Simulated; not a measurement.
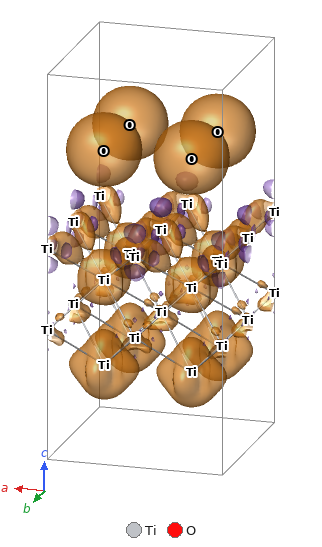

*Ti4O (slab). Isosurfaces of the magnetisation density (up minus down) at +0.008 (orange) and −0.008 e/Å³ (purple), seen at an oblique angle. Sticks mark near contacts.*

A point of a scan over the structure, not its minimum; not relaxed (largest force 0.8 eV/Å); the SCF solution may not be the lowest one; PAW files of the earlier set (soft_1); spin-polarised.

All numbers below come from an electronic-structure code, DFT PBE, scalar-relativistic, plane waves, PAW.

The density is the valence pseudo-density of a PAW calculation; it isn't the true density close to the nuclei.

**Which atoms carry the moments, and with what signs?**

The largest spin moments sit on O: +1.8 μB in one cell of 5 atoms, with smaller moments on other sites: Ti (up to +0.14 μB): a single local moment. The cell of the calculation (5 atoms) carries 2.1 μB of net spin moment.

Cost: the PBE single point behind this (5 atoms in its input) needed 62 s of wall time on one thread of Arm Neoverse V2, with a peak memory of 0.49 GiB. The host was shared, and the program was a development build.
